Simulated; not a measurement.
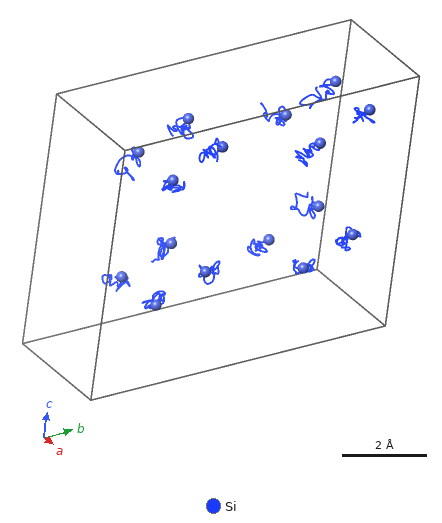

A Born-Oppenheimer molecular dynamics run of a 16-atom cell of Si (set up in Fd-3m), 540 fs long. Lines trace each atom's path, in the colour of its element; spheres stand at the starting positions. Seen slightly off an axis in the reduced simulation cell.

The calculation used DFT PBE, scalar-relativistic, plane waves, PAW. Set-up: plane-wave cutoff 420 eV; k-point mesh 2 × 2 × 2; Fermi-Dirac smearing 0.103 eV; volume 1.04 times that of the reference cell; Langevin thermostat and barostat (NPT); set temperature 1200 K; time step 6 fs; friction 0.02 per fs; target pressure 10 GPa.

Describe the motion.

Answer. In the second half of the run the atoms are, in the root-mean-square, this far from where they began (common drift taken out): Si 0.35 Å. That is small against the typical shortest distance between atoms in the first frame, about 2.4 Å: the atoms vibrate about their sites and the arrangement holds. The time step of 6 fs is long for the fastest vibrations here (lightest element silicon).

The PBE dynamics run behind this (16 atoms in its input) needed 4.5 min (wall time) on 4 threads of Arm Neoverse N1, with a peak memory of 0.67 GiB. Launch command: `dft run input.yaml --threads 4 --pin off --max-ram 5120MiB --backend cpu --events-out ev --progress --plain --runs-dir out`. The host was shared with other jobs. The program was a development build.
